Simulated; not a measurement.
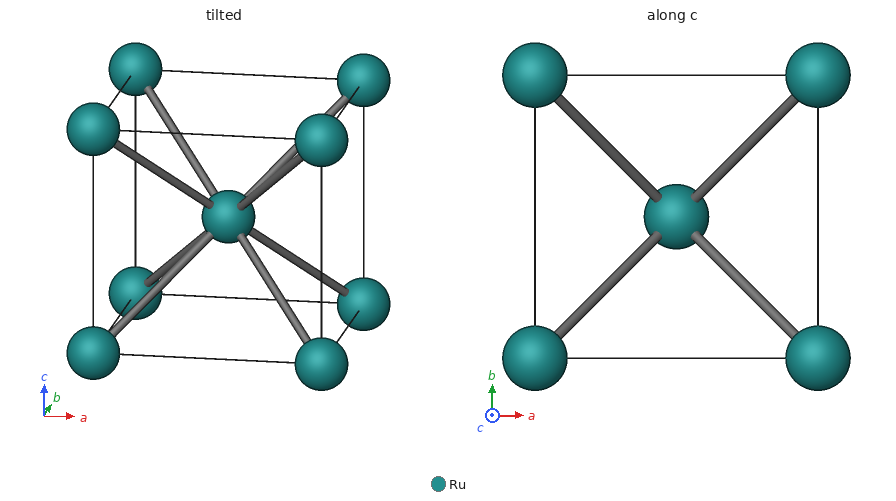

The image is a ball-and-stick drawing of a crystal, viewed slightly off an axis and along the c axis. Atoms at the boundary of the conventional unit cell (the box) are drawn once for each face, edge or corner they touch.

Ru, space group Im-3m (No. 229), a = 3.40 Å, b = 3.40 Å, c = 3.40 Å, α = 90.00°, β = 90.00°, γ = 90.00°.

Method used: unnamed code, DFT PBEsol, scalar-relativistic, plane waves, PAW. It ran with E_cut = 420 eV, k-points about 0.15 Å⁻¹ apart, Gaussian smearing of 0.1 eV, no spin polarisation.

**What is the band gap, if any?**

No gap: in this calculation bands cross the Fermi level.

**State the hydrostatic pressure.**

The computed pressure is -46.0 GPa (stretched: it would shrink).

Origin of the cell: a structure as deposited in the Crystallography Open Database, with elements exchanged, so it need not be a known form of the compound. The cell was then strained or its atoms displaced on purpose. It was run through an electronic-structure code as a DFT input.

At this level of theory the cell isn't at rest (stretched, at -46 GPa), so its distances can differ from those at equilibrium, the more so the softer the solid.

Cost: the PBEsol single point behind this took 1.2 s (wall time) on one thread (processor not recorded). The program was a development build.
